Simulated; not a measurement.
```
Al O
1.0
     8.56962    0.00000   -0.19368
     0.00000    5.68833    0.00000
    -2.21690    0.00000    4.56498
Al O
8 12
Cartesian
  0.8151 3.3701 4.0983
  5.1000 0.5259 4.0014
  1.2528 5.1624 0.3699
  5.5376 2.3182 0.2730
  1.9236 2.3182 1.8158
  6.2084 5.1624 1.7190
  0.1443 0.5259 2.6523
  4.4291 3.3701 2.5555
  0.6348 5.1176 3.9411
  4.9196 2.2735 3.8443
  -1.6627 0.2904 3.4237
  2.6221 3.1346 3.3269
  0.3246 2.2735 2.8095
  4.6094 5.1176 2.7127
  1.4331 3.4149 0.5270
  5.7179 0.5707 0.4302
  -0.5542 5.3979 1.1412
  3.7306 2.5538 1.0444
  1.7433 0.5707 1.6586
  6.0281 3.4149 1.5618
```

Space group C2/c; a cell that goes back to a database of computed crystals (as listed there, or changed since), not necessarily the ambient phase.

These are results of Kohn-Sham DFT of a periodic cell, RPBE with D3(BJ), built-in PAW, not measurements.

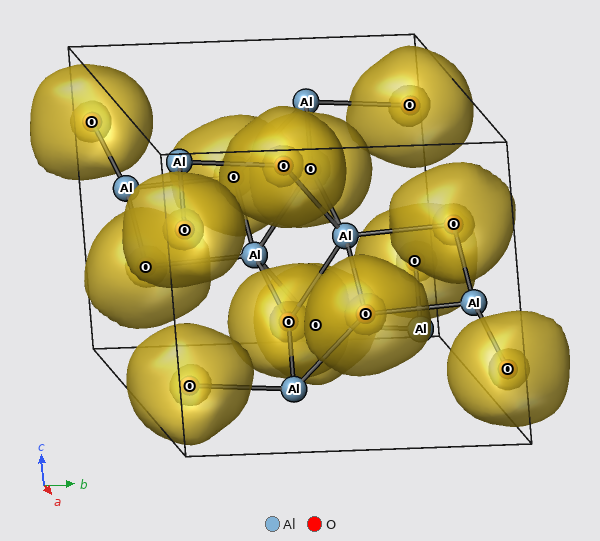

Al2O3. Isosurface of the electron localisation function at 0.65 (yellow), seen slightly off an axis. Core shells and regions of very low density are left out. Sticks mark near contacts.

Where are the electrons localised?

At this value the surface marks out twelve regions on O in which the atom's valence shell and bonds are merged, counted in one cell of 20 atoms. Regions shared between cells count once. Profiles from the grid: Al–O (1.76 Å): the ELF peaks at about 0.85 in the valence shell of O, 0.7 Å from its nucleus, and is about 0.80 at the midpoint. Al–O (1.85 Å): the ELF peaks at about 0.85 in the valence shell of O, 0.7 Å from its nucleus, and is about 0.80 at the midpoint.

Metal or insulator at this level of theory?

It is gapped, with a Kohn–Sham gap of 5.0 eV at the computed k-points (the band edges may lie off the mesh, which would make the gap smaller).

Time and hardware: the RPBE+D3(BJ) cell relaxation behind this (10 atoms in its input) took 55 s of wall time on 4 threads of Arm Neoverse V2, with a peak memory of 0.56 GiB. Launch command: `dft run input.yaml --threads 4 --pin off --max-ram 11264MiB --backend cpu --events-out ev --progress --plain --runs-dir out`. The host was shared with other jobs. The program was a development build.
